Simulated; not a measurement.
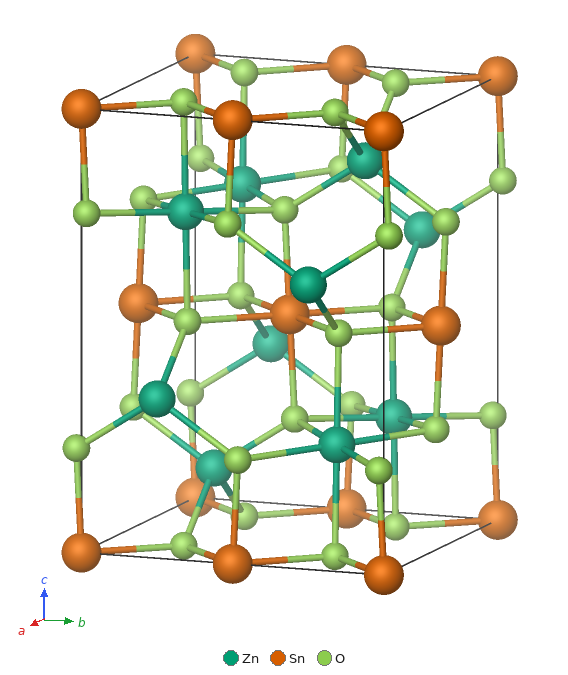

The figure gives a ball-and-stick picture of the atoms, viewed slightly off an axis. The conventional unit cell is drawn as a box.

Zn2SnO4, space group Imma (No. 74), a = 5.994 Å, b = 6.235 Å, c = 8.676 Å, α = 90.00°, β = 90.00°, γ = 90.00°. The structure was taken from a structure listed in the Materials Project. Earlier steps of the study, as a rule a relaxation of our own, may have changed the cell and positions, so they can lie some per cent off the listed ones. An electronic-structure calculation with the program was run on it.

This one geometry was computed with an electronic-structure code (DFT, plane waves, PAW) at five levels of theory: PBE, PBE0, HSE06, PBE with spin-orbit coupling and r2SCAN. It was relaxed beforehand with r2SCAN.

> Which level gives the highest pressure at this volume, and what does that say about its equilibrium volume?

Highest: PBE (7.1 GPa) and PBE with spin-orbit coupling (7.0 GPa), which points to the largest equilibrium volume. Lowest, with the smallest volume: PBE0 (-0.1 GPa), HSE06 (0.1 GPa) and r2SCAN (0.0 GPa). Levels within 0.5 GPa of each other can't be told apart.

> How does the band gap change with the level of theory?

PBE: a gap of 1.05 eV, direct; PBE with spin-orbit coupling: a gap of 1.05 eV, direct; r2SCAN: a gap of 1.59 eV, direct; HSE06: a gap of 2.82 eV, direct; PBE0: a gap of 3.52 eV, direct.

> Collect the results in a table.

| level | cutoff (eV) | k-mesh of the run's cell | gap (eV) | pressure (GPa) |
| --- | --- | --- | --- | --- |
| PBE | 420 | 6×6×6 | 1.05 | 7.1 |
| PBE0 | 420 | 4×4×4 | 3.52 | -0.1 |
| HSE06 | 420 | 4×4×4 | 2.82 | 0.1 |
| PBE with spin-orbit coupling | 420 | 6×6×6 | 1.05 | 7.0 |
| r2SCAN | 500 | 6×6×6 | 1.59 | 0.0 |

Gaps are taken on the k-mesh or band path of each run.

Timing: 5 timed runs behind this (inputs of 14 atoms) needed 15 s to 3.4 min of wall time each (median 28 s), on one NVIDIA H100 GPU, with 2 threads of AMD EPYC 7R13 (Zen 3). For example: r2SCAN single point, 15 s; PBE band structure, 15 s; PBE0 single point, 3.1 min; HSE06 single point, 3.4 min. The times give a sense of scale, and aren't a controlled comparison. The hosts were shared with other jobs. The program was a development build.
